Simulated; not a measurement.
# Geometry relaxation of Si8N (part 2 of 2)

The same run, continued: Si8N (slab, 9 atoms in the cell); DFT PBE, scalar-relativistic, plane waves, PAW, PAW set soft_1, spin-polarised; cutoff 420 eV, 7×4×1 k-mesh, Gaussian smearing of 0.05 eV, collinear spins. The structure derives from a Materials Project entry. The input holds or restrains some coordinates.

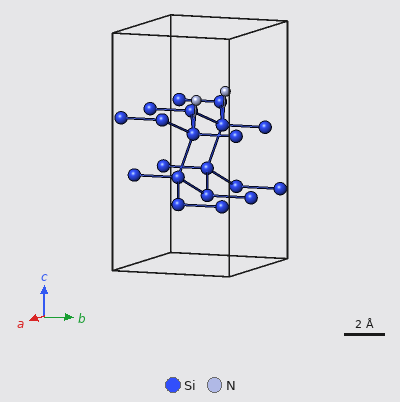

Figure 1. The geometry at step 2 of the log (ball-and-stick view of the 2 × 1 repeat of the cell, with the vacuum cut short, seen slightly off an axis).

```
WARN: The input density's exchange-correlation potential varies sharply where the density is thin. Do not read a vacuum level from v_tot or v_xc, or from such a field of the output density. On a cell that repeats whose density bears no net charge and no dipole along the vacuum's axis use v_es (v_loc + v_h of the components); under efield.dipole_correction with no amplitude use v_es + v_field, which holds any external_charges[].barrier, or the levels of the report's work_function block, which leave it out; under a non-zero efield.amplitude the vacuum is tilted and has no level; on a cell that repeats and bears such a dipole with no correction it is tilted too, and efield.dipole_correction with no amplitude gives each side of its ramp a level where efield: is served; in a cell that repeats whose density bears a net charge (total_charge, or a fill off its count) it is curved and has none; of a slab under crystal.periodic whose density bears no net charge use v_es, which has a level on each side, short of where the two are joined; of another it falls or rises all the way out and has none; of a slab beside external_charges read slab_vacuum_level instead, which it has where they leave it neutral. The grid or the basis barely resolves most such structure, and the values can differ between equally converged runs; as a rule a tighter scf.convergence.dr2_threshold does not remove it. Where the density itself ripples (under the LDA too) a higher basis.ecutwfc lessens it. The files hold the spikes' plane waves up to the density's cutoff. Files: v_tot and the like, and their columns of v_z.tsv (output.write_potential); v_xc and the like, and their columns of v_comp_z.tsv (output.write_potential_components); where files of the output density stand in their place, no point of their own thin density is over the threshold below, and this is of outcome.potential() and, of a run that writes arrays (npy), the arrays of these names. Measured: with its Gaussian average of σ = 0.25 Å subtracted twice, the exchange-correlation potential is over 0.1 eV at 29 of the grid points where the equally averaged density (valence and model cores) is under 1e-3 e/Å³, and 0.318 eV at the most among them, at an averaged density of 4.7e-8 e/Å³. See output.write_potential in the manual, Limitations
SCF converged after 6 iterations
Stability not checked: this state was not tested for a lower state beside it, because the mixer in use, unlike msr1, does not test its closes by its own steps (another_mixer; see scf.mixing.algorithm and scf.lower_state_search)
Magnetization: -0.0000 μB (18.5000 up, 18.5000 down)
Absolute magnetization: 0.0001 μB (∫|ρ↑−ρ↓|, with the PAW one-centre terms)
Spin contamination: 0.0000 ħ² per cell (⟨S²⟩ above its minimum at these occupations)
Per-site moments (μB) at R_I (Å): [(6.321424494359464e-6, 0.9748753826173056), (-5.215158933733841e-6, 0.9748753826173053), (-3.383741259927508e-7, 0.9748753826173053), (-7.778845748280929e-7, 0.9748753826173056), (4.935063568426301e-7, 0.9519632568359884), (-7.917369280539438e-7, 0.7107360632284863), (2.3165976311200376e-7, 0.924103162842639), (-3.5677436698302397e-6, 0.924103162842639), (-5.323943291214903e-6, 0.7107360632284863)]
Free energy (F): -5463.706324 eV
Harris-Foulkes:  -5463.706324 eV  (|F-HF|=2.42e-10)
Internal energy: -5463.702608 eV  (E = F + TS)
E sigma→0 (E₀):  -5463.704466 eV
Entropy (-TS):   -0.003716 eV (-0.413 meV/atom)
Fermi energy:    -1.248108 eV
Dipole field:    D = -0.040146 V/Å  (p = -0.107413 e·Å, saw-weighted, corrected)
Work function:   Φ+ = 5.5988 eV   Φ− = 4.8059 eV
Levels:          The Fermi level and band energies are counted from a zero that moves with the ramp; work functions are not
--- Per-component energies (eV) ---
  E_band       = -237.608709
  E_kinetic    = 441.088745
  E_local      = -7765.191208  (includes V_loc(G=0)·N_el)
  E_nonlocal   = 218.028926
  E_hartree    = 3673.682565
  E_xc         = -505.083520
  E_vxc        = -448.827772  (∫ρ·V_xc dr)
  E_paw        = -4217.777122  (= ΣΔE_a)
  E_vpaw       = -30.131584  (= ΣTr[D̂ρ^β])
  E_aug_tail   = 0.001084  (compensation charges beyond the density's cutoff)
  E_efield     = 0.002156  (sawtooth field / dipole correction)
  E_vefield    = 0.058135  (∫n·V_field dr)
  E_ewald      = 2691.545765
  E_smearing   = -0.003716  (= −TS)
  E_closure    = 0.000000  (closes the sum)
  Σ components = -5463.706324   (vs F -5463.706324, Δ=0.00e0)
--- Forces (eV/Å), atoms counted from 1 ---
  atom   1  Si     0.00000000    -0.54581421     0.55618659
  atom   2  Si     0.00000000     0.53417536     0.48939605
  atom   3  Si     0.00000000    -0.14988953    -0.49176932
  atom   4  Si     0.00000000     0.26037063    -0.75526706
  atom   5  Si     0.00000000     0.22616307    -0.34244350
  atom   6  Si     0.00000000     1.71716962    -1.68560798
  atom   7  Si     0.00000000     0.95470437     2.02499244
  atom   8  Si     0.00000000    -0.63270018     0.19044305
  atom   9  N      0.00000000    -2.36417998     0.01407331
  max |Σ_I F_I| component: 3.59e-6 eV/Å
--- Band table (eV; the first three rows and the last of 24) ---
  k-point 0 ↑: bands = ["-16.4446", "-12.3889", "-11.2370", "-10.1390", "-9.0028", "-8.6536", "-7.8488", "-5.6249", "-5.4514", "-4.8649", "-3.9073", "-3.3690", "-3.1240", "-2.9566", "-2.7523", "-2.1850", "-1.9710", "-1.6267", "-1.1338", "-0.2889", "-0.1744", "0.2824", "0.4806", "1.2598", "1.6157", "1.7036", "2.2663", "2.2727", "2.7867"]
  k-point 1 ↑: bands = ["-16.4338", "-12.2795", "-11.3131", "-10.5317", "-9.5245", "-7.8565", "-7.0779", "-5.7144", "-5.5874", "-4.8365", "-4.2973", "-3.3490", "-3.1323", "-2.8799", "-2.7668", "-2.5002", "-1.9239", "-1.8403", "-1.1042", "-0.5985", "-0.2737", "0.4207", "0.6278", "0.9961", "1.5322", "2.0338", "2.2097", "2.3923", "2.8395"]
  k-point 2 ↑: bands = ["-16.4228", "-12.1329", "-11.4137", "-10.8368", "-9.7857", "-6.9787", "-6.4018", "-5.8668", "-5.5474", "-5.4887", "-4.1751", "-3.7983", "-3.3758", "-2.6152", "-2.5797", "-2.3509", "-2.1501", "-2.0028", "-1.6192", "-0.4440", "-0.3385", "0.2617", "0.7242", "1.0348", "1.4245", "1.8593", "2.5457", "2.8978", "3.1040"]
  k-point 11 ↓: bands = ["-16.0629", "-10.7848", "-10.2709", "-10.0932", "-9.3638", "-8.7552", "-8.1425", "-7.5636", "-7.2022", "-4.9705", "-4.4134", "-4.2004", "-4.0240", "-3.7665", "-3.2982", "-3.1684", "-2.0410", "-1.8554", "-1.3945", "-1.0818", "-0.7064", "0.1360", "0.7407", "1.1829", "1.5400", "2.0476", "2.4236", "3.2903", "3.5523"]
--- Relaxed structure (2 steps of the walk, 2 accepted, 0 SCFs on fresh bases) ---
  F+E_penalty+E_count = -5463.70632368 eV   max|allowed force component| = 1.407e-2 eV/Å
  atoms:
    - { symbol: Si, position: [0.0, 0.9370679282, 0.20250556560000002] }
    - { symbol: Si, position: [0.0, 0.5629320718, 0.20250556560000002] }
    - { symbol: Si, position: [0.5, 0.4370679282, 0.2587875163000001] }
    - { symbol: Si, position: [0.5, 0.0629320718, 0.2587875163000001] }
    - { symbol: Si, position: [0.5, 0.9333044702, 0.3720589482] }
    - { symbol: Si, position: [0.5, 0.5666955298, 0.3720589482] }
    - { symbol: Si, position: [0.0, 0.4259907587000001, 0.41779649890000004] }
    - { symbol: Si, position: [0.0, 0.0740092413, 0.41779649890000004] }
    - { symbol: N, position: [0.5, 0.5926574254, 0.4588859844] }
--- Löwdin populations: 9 sites ---
  site symbol       q [e]    m [muB]
     0     Si      3.9588     0.0000
     1     Si      3.9858    -0.0000
     2     Si      3.9449     0.0000
     3     Si      3.9361    -0.0000
     4     Si      3.9236     0.0000
     5     Si      3.5438    -0.0000
     6     Si      3.6672     0.0000
     7     Si      3.8717    -0.0000
     8      N      5.6071    -0.0000
  spilling = 0.015161 (of n_electrons = 37.000000)
```

## File populations.tsv
```
# site	symbol	l	j	q_up	q_dn
# orbitals = lowdin
# n_electrons = 37.000000
# spilling = 0.015161
0	Si	0_3S	-	0.686924	0.686922
0	Si	1_3P	-	1.292489	1.292469
1	Si	0_3S	-	0.686876	0.686878
1	Si	1_3P	-	1.306003	1.306020
2	Si	0_3S	-	0.627182	0.627182
2	Si	1_3P	-	1.345292	1.345291
3	Si	0_3S	-	0.629093	0.629094
3	Si	1_3P	-	1.338948	1.338950
4	Si	0_3S	-	0.617999	0.617999
4	Si	1_3P	-	1.343813	1.343811
5	Si	0_3S	-	0.558289	0.558290
5	Si	1_3P	-	1.213618	1.213622
6	Si	0_3S	-	0.641492	0.641492
6	Si	1_3P	-	1.192118	1.192117
7	Si	0_3S	-	0.648309	0.648310
7	Si	1_3P	-	1.287537	1.287550
8	N	0_2S	-	0.871939	0.871939
8	N	1_2P	-	1.931595	1.931604
```

## Trajectory as extended XYZ (Å, eV, eV/Å), 2 frames, from step=1 to step=2
```
9
Lattice="3.8511 0.0000 0.0000 0.0000 6.3647 0.0000 0.0000 0.0000 19.7525" Properties=species:S:1:pos:R:3:forces:R:3 step=1 energy=-5463.70632
Si    0.0000    5.9641    4.0000    0.0000  -0.5458   0.5562
Si    0.0000    3.5829    4.0000    0.0000   0.5342   0.4894
Si    1.9255    2.7818    5.1117    0.0000  -0.1499  -0.4918
Si    1.9255    0.4005    5.1117    0.0000   0.2604  -0.7553
Si    1.9255    5.9402    7.3491    0.0000   0.2262  -0.3425
Si    1.9255    3.6068    7.3491    0.0000   1.7172  -1.6856
Si    0.0000    2.7113    8.2525    0.0000   0.9547   2.0250
Si    0.0000    0.4710    8.2525    0.0000  -0.6327   0.1904
N     1.9255    3.7721    9.0642    0.0000  -2.3642   0.0141
9
Lattice="3.8511 0.0000 0.0000 0.0000 6.3647 0.0000 0.0000 0.0000 19.7525" Properties=species:S:1:pos:R:3:forces:R:3 step=2 energy=-5463.70632
Si    0.0000    5.9641    4.0000    0.0000  -0.5458   0.5562
Si    0.0000    3.5829    4.0000    0.0000   0.5342   0.4894
Si    1.9255    2.7818    5.1117    0.0000  -0.1499  -0.4918
Si    1.9255    0.4005    5.1117    0.0000   0.2604  -0.7553
Si    1.9255    5.9402    7.3491    0.0000   0.2262  -0.3424
Si    1.9255    3.6068    7.3491    0.0000   1.7172  -1.6856
Si    0.0000    2.7113    8.2525    0.0000   0.9547   2.0250
Si    0.0000    0.4710    8.2525    0.0000  -0.6327   0.1904
N     1.9255    3.7721    9.0642    0.0000  -2.3642   0.0141
```

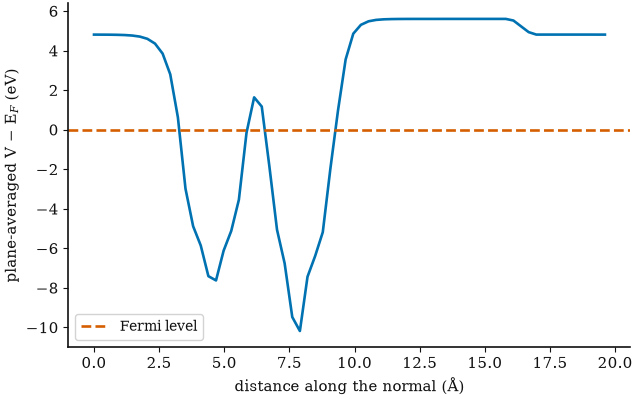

Figure 2. Plane average of the electrostatic potential energy of an electron across the cell, from the Fermi level. The vacuum level lies 5.60 eV above the Fermi level on the upper side and 4.81 eV on the lower.

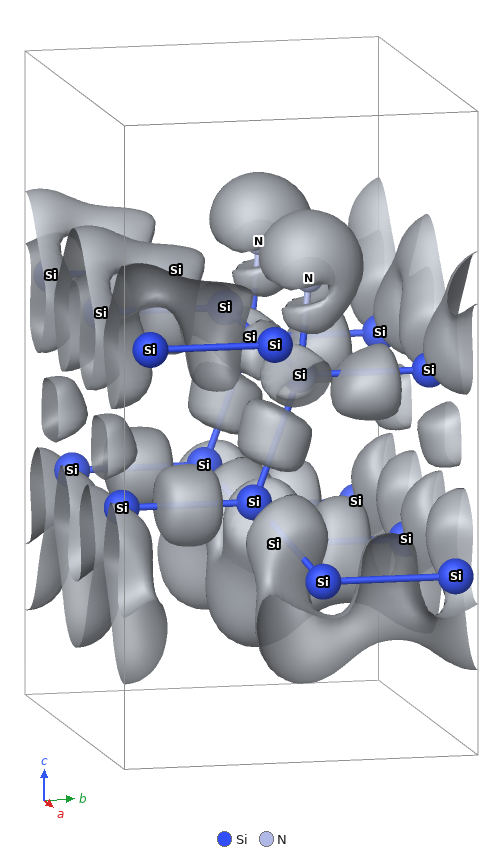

Figure 3. Isosurface of the ELF at 0.75 (grey), seen slightly off an axis. Core shells and regions of very low density are left out. Sticks mark near contacts. Along the contacts the grid gives the following. Si–N (1.72 Å): the ELF peaks at about 0.85 between the atoms, which marks a polar covalent bond. Si–Si (2.24 Å): the ELF peaks at about 0.95 between the atoms (a covalent bond). The plotted fields are those of the smooth pseudo-waves, so they aren't physical inside the PAW spheres.

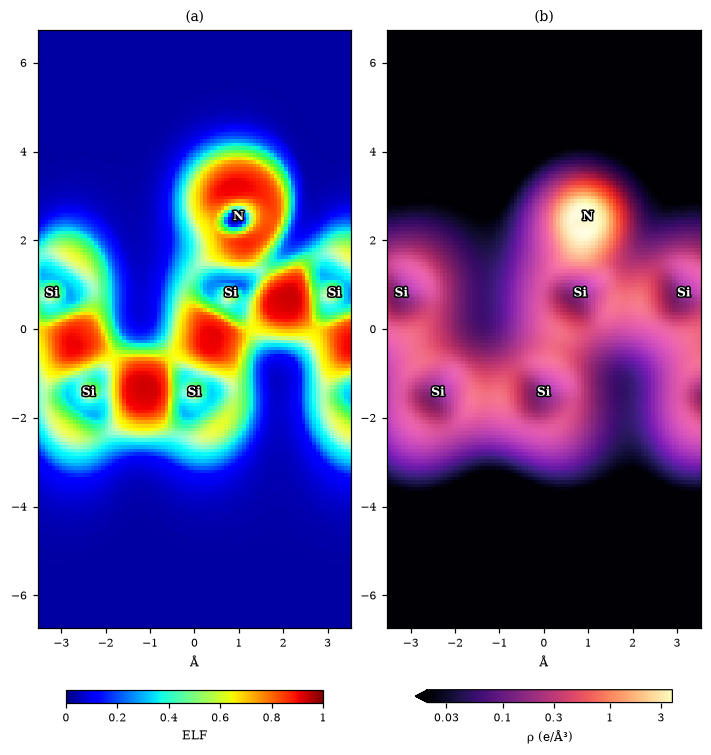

Figure 4. (a) electron localisation function; (b) valence charge density (pseudo) on the (100) plane of the calculation cell, a cut from vacuum to vacuum. Atoms in the plane: Si and N. Si–N (1.72 Å): the density is about 1.1 e/Å³ at the midpoint; the ELF peaks at about 0.85 between the atoms (a polar covalent bond). Si–Si (2.38 Å): ρ at the midpoint is about 0.55 e/Å³, a local maximum along the line; the ELF peaks at about 0.95 between the atoms, which marks a shared electron pair. The density dies away to nearly zero in the vacuum.

The run was set up as follows.

## Input
```yaml
crystal:
  lattice:
    - [3.8510822285, 0.0, 0.0]
    - [0.0, 6.3646810443, 0.0]
    - [0.0, 0.0, 19.7525435318]
  atoms:
    - { symbol: Si, position: [0.0, 0.9370679282, 0.2025055656] }
    - { symbol: Si, position: [0.0, 0.5629320718, 0.2025055656] }
    - { symbol: Si, position: [0.5, 0.4370679282, 0.2587875163] }
    - { symbol: Si, position: [0.5, 0.0629320718, 0.2587875163] }
    - { symbol: Si, position: [0.5, 0.9333044702, 0.3720589482] }
    - { symbol: Si, position: [0.5, 0.5666955298, 0.3720589482] }
    - { symbol: Si, position: [0.0, 0.4259907587, 0.4177964989] }
    - { symbol: Si, position: [0.0, 0.0740092413, 0.4177964989] }
    - { symbol: "N", position: [0.5, 0.5926574254, 0.4588859844], spin: 3.0 }
basis:
  ecutwfc: 420
kpoints:
  mp_grid: { grid: [7, 4, 1] }
hamiltonian:
  xc: pbe
  pseudopotentials: { kind: paw, paw: { folder: soft_1 } }
scf:
  occupations: { method: gaussian, width: 0.05 }
output:
  forces: true
  eigenvalues: true
  populations: true
  write_density: true
  write_potential: true
  elf: true
  volumetric_format: npy
magnetization:
  spin_polarized: true
relax:
  adjacent_minimum: "off"
  f_tol: 0.025
  max_steps: 16
  constraints: [{ sites: [0, 1, 2, 3, 4, 5, 6, 7] }, { sites: [8], fix: xy }]
efield:
  axis: 3
  dipole_correction: true
  ramp_width: 0.04
```

Run as:
```bash
dft run input.yaml --threads 2 --pin off --max-ram 6144MiB --backend cpu --events-out ev --progress --plain --runs-dir out
```

## Key numbers

```tsv
quantity	value
outcome	converged under the restraints of the input
electrons treated	37
free energy	−5463.7063 eV
work function, top face	5.60 eV
work function, bottom face	4.81 eV
Fermi energy	−1.248 eV
gap on the k-point mesh	none (metallic)
net moment of the cell	0.00 μB
integrated absolute moment	0.00 μB
final volume	484.15 Å³
work function (upper face)	5.60 eV
largest force (length of the vector) at the end, held atoms and coordinates included	2.406 eV/Å
hardware	2 threads of Intel Xeon (Granite Rapids), 32 GiB of memory available, shared host
wall time	34 s (CPU time 66 s)
peak memory	0.79 GiB
```

Warnings of the run: starting moments were lost or changed; the exchange-correlation potential is rough where the density is thin.
